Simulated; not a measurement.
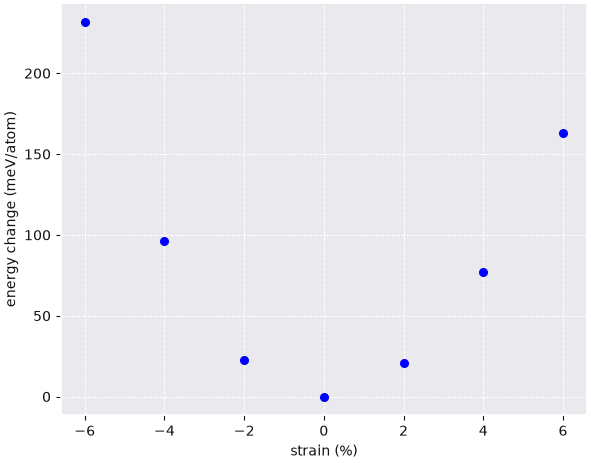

The plot gives the computed energy change against strain.

Method: energy, stress and cell of a relaxed crystal along a series of strains, atoms and what the cell freedom names relaxed within the symmetry; stress is positive in compression; plane waves with PAW datasets, Γ-centred k mesh; energies extrapolated to zero smearing. Level: PBEsol, no spin polarisation.

Q: For which of these solids was it computed?
A. MgS, Fm-3m (No. 225), 17.4 Å³/atom, strain kind uniaxial a
B. V₂H, C2/m (No. 12), 9.3 Å³/atom, strain kind isotropic
C. YCu, Pm-3m (No. 221), 20.1 Å³/atom, strain kind shear ca

A: B, V₂H: energy change from 0 meV/atom to 232 meV/atom. The others give: MgS, energy change from 0.00 meV/atom to 29.79 meV/atom; YCu, energy change from 0.00 meV/atom to 36.47 meV/atom.

For V₂H, limits of the calculation: given cell holds a small stress on this mesh.

Timing: 20 timed runs behind this (inputs of 2 to 6 atoms) took 2.7 to 81 s of wall time each (median 31 s), on one thread of Arm Neoverse N1 (where recorded). Some hosts were shared, and the program was a development build.
